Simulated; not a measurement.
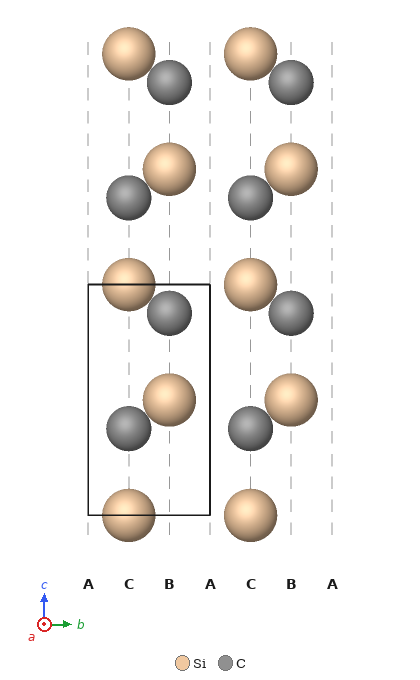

Projection along an edge of the hexagonal mesh, stacking direction c upwards. The dashed lines mark the three columns A (0, 0), B (1/3, 2/3) and C (2/3, 1/3). The sequence starts with the first layer at or above the cell's origin.

SiC. Coordinates: coordinates from a relaxation with DFT, LDA, plane waves, PAW.

Give the sequence of layers in one repeat, with element and column.

Answer. Si(C) – C(C) – Si(B) – C(B) (four layers in 5.02 Å).

Timing: the LDA relaxation behind this (4 atoms in its input) took 7.9 s (wall time) on 2 threads of AMD EPYC 7R13 (Zen 3), with a peak memory of 0.4 GiB. The host was shared with other jobs. The program was a development build.
